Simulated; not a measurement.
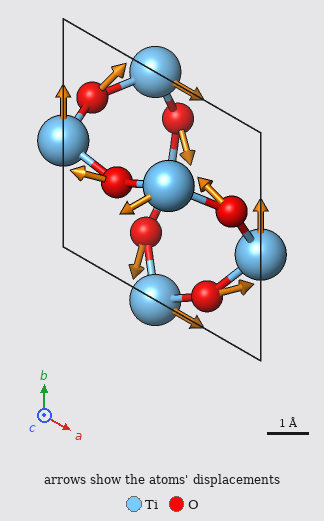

Lattice vibrations of crystalline TiO₂, space group P3₁21 (No. 152), at the zone centre. The optical levels lie at 82 (×2), 147, 176 (×2), 228, 236, 243 (×2), 308 (×2), 311, 373, 500 (×2), 542, 572 (×2), 647, 657 (×2), 668, 963 (×2) cm⁻¹. One mode is drawn. The orange arrows are the displacements of the atoms (eigenvector over the root of the mass), of arbitrary overall length and sign. The picture is a ball-and-stick view of the cell of the calculation, seen along the c axis.

Level of theory: DFT r2SCAN, scalar-relativistic, plane waves, PAW. Settings: plane-wave cutoff 500 eV; k-point mesh 6 × 6 × 4; occupations gaussian; smearing width 0.05 eV; no spin polarisation.

Frequencies are those without the non-analytic (LO–TO) term.

To which level does it belong?

The level at 147 cm⁻¹. This is the A₁ mode, optical level 2 of 16, counted from below, Raman-active by symmetry. Atoms of one kind move against one another, with no net shift of any sublattice; it mainly bends the O–Ti bonds; the kinetic energy is shared as Ti 57 %, O 43 %.

Time and hardware: the r2SCAN phonon run behind this took 2.9 min (wall time) on 2 threads of AMD EPYC 9R45 (Zen 5), with a peak memory of 1.9 GiB. The command was `dft run input.yaml --threads 2 --pin off --max-ram 5120MiB --backend cpu --events-out ev --progress --plain --runs-dir out`. The host was shared, so the time is rough. The program was a development build.
